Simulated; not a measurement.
## Electronic structure of HfO₂ in real space

```xyz
12
Lattice="0.0000 0.0000 -5.0441 0.0000 5.0441 0.0000 5.0441 0.0000 0.0000" Properties=species:S:1:pos:R:3 pbc="T T T"
Hf    3.7831    1.1884    0.0000
Hf    3.7831    3.7105   -2.5221
Hf    1.2610    3.8557    0.0000
Hf    1.2610    1.3336   -2.5221
O     2.1989    2.5221   -1.2582
O     2.1989    0.0000   -3.7802
O     0.3232    0.0000   -1.2639
O     0.3232    2.5221   -3.7860
O     4.7210    2.5221   -1.2582
O     4.7210    0.0000   -3.7802
O     2.8452    0.0000   -1.2639
O     2.8452    2.5221   -3.7860
```

Space group C2/c; not relaxed (largest force 1.1 eV/Å); computed pressure about 11 GPa in this cell; PAW files of the earlier set (soft_1).

The calculation used an electronic-structure code, DFT PBEsol, scalar-relativistic, plane waves, PAW.

Core electrons are frozen (PAW), and the valence fields are smoothed inside the atomic spheres.

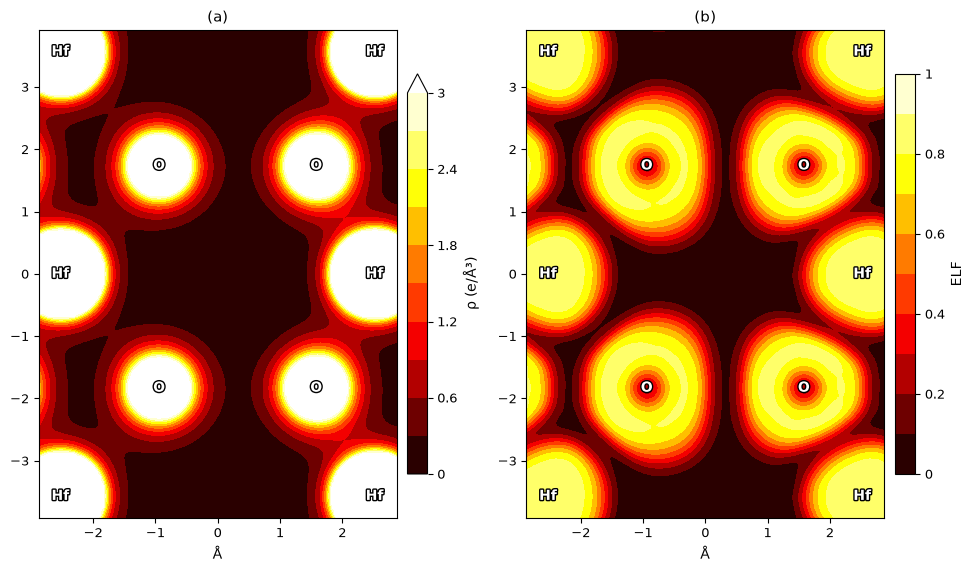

Figure 1. (a) valence electron density; (b) ELF on the (110) plane of the conventional cell.

### What do the fields say about this system?

- Atoms in the plane: Hf and O.
- Hf–O (1.97 Å): ρ at the midpoint is about 0.91 e/Å³; the ELF peaks at about 0.80 in the valence shell of O, 0.6 Å from its nucleus, and drops to about 0.25 between the two atoms; no shared electron pair shows on this line.
- Hf–O (2.06 Å): ρ is about 0.74 e/Å³ halfway; the ELF peaks at about 0.85 in the valence shell of O, 0.6 Å from its nucleus, and drops to about 0.20 between the two atoms; no localised pair shows between them.
- Between the atoms the lowest density in this plane is 0.03 e/Å³.
- The features right at Hf lie inside the PAW spheres, where the map follows smoothed inner orbitals and isn't to be read closely.

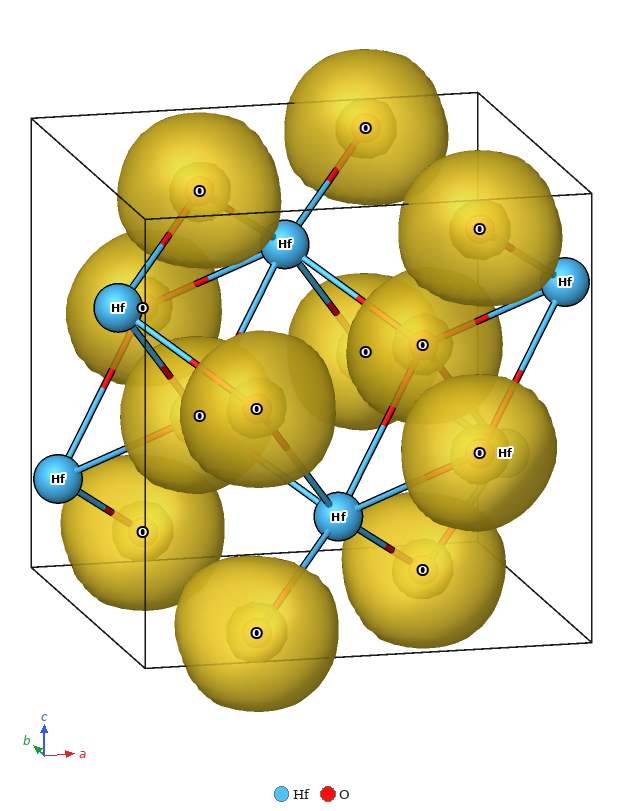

Figure 2. Isosurface of the ELF at 0.65 (yellow), seen slightly off an axis. Core shells and regions of very low density are left out. Sticks mark near contacts.

### Where are the electrons localised?

At this value the surface marks out eight regions wrapped around O (the valence shell of each), counted in one cell of 12 atoms. Any copies at cell faces, edges or corners count once.

### Does the calculation make it a metal, or give it a gap?

It is gapped, with a Kohn–Sham gap of 4.4 eV on the k-point mesh (the band edges may lie off the mesh, which would make the gap smaller).

The PBEsol single point behind this (6 atoms in its input) took 28 s (wall time) on 2 threads of Arm Neoverse N1, with a peak memory of 0.48 GiB. The command was `dft run input.yaml --threads 2 --pin off --max-ram 4096MiB --backend cpu --events-out ev --progress --plain --runs-dir out`. The host was shared, and the program was a development build.
